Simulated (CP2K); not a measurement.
```
CELL_PARAMETERS angstrom
3.99759 0.00000 0.00000
-1.99879 3.46201 0.00000
0.00000 0.00000 25.72929
ATOMIC_POSITIONS crystal
Ge 0.33333 0.66667 0.29150
Ge 0.66667 0.33333 0.32376
Ge 0.66667 0.33333 0.41974
Ge 0.33333 0.66667 0.45201
Ge 0.33333 0.66667 0.54799
Ge 0.66667 0.33333 0.58026
Ge 0.66667 0.33333 0.67624
Ge 0.33333 0.66667 0.70850
```

These are results of Kohn-Sham DFT of a periodic cell, PBE, GTH-PBE with UZH-TZVP basis (CP2K 2026.2), not measurements.

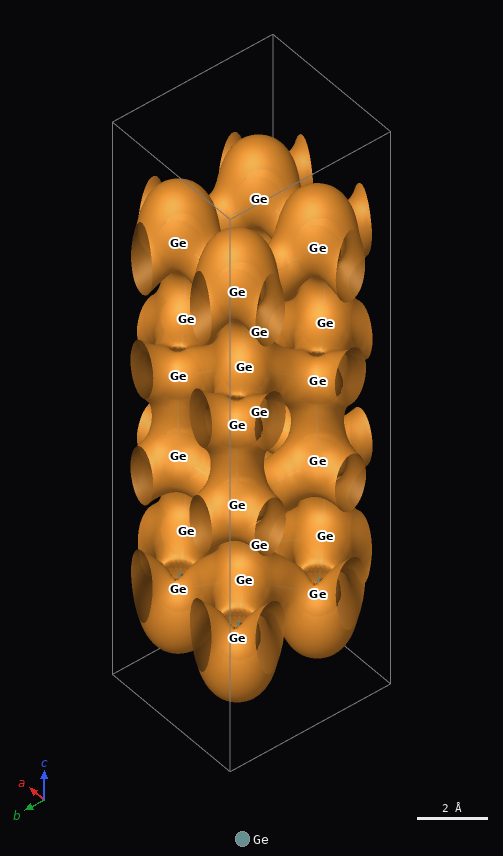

Ge (slab). Isosurface of the electron localisation function at 0.65 (orange), seen at an oblique angle. Only the valence region is drawn (cores and ρ < 0.01 e/Å³ removed). Sticks mark near contacts.

In a pseudopotential calculation such maps are meaningful between the atoms, not at the nuclei.

Question: What do the ELF domains correspond to?

Answer: The ELF exceeds this value in sheets that run through the cell in two directions, counted in one cell of 8 atoms. Counts are for one cell; the picture repeats the cell along the surface. There are no localised bonds or lone pairs at this value.

Values along some short contacts:
Ge–Ge (2.45 Å): the ELF peaks at about 0.90 between the atoms, as expected for localised, covalent bonding.

Cost: the CP2K run behind this needed 30 s of wall time on 2 MPI ranks of Arm Neoverse V2. Command: `OMP_NUM_THREADS=1 mpirun -n 2 cp2k.psmp -i ge_workfunction.inp -o ge_workfunction.out`. The host was shared with other jobs.
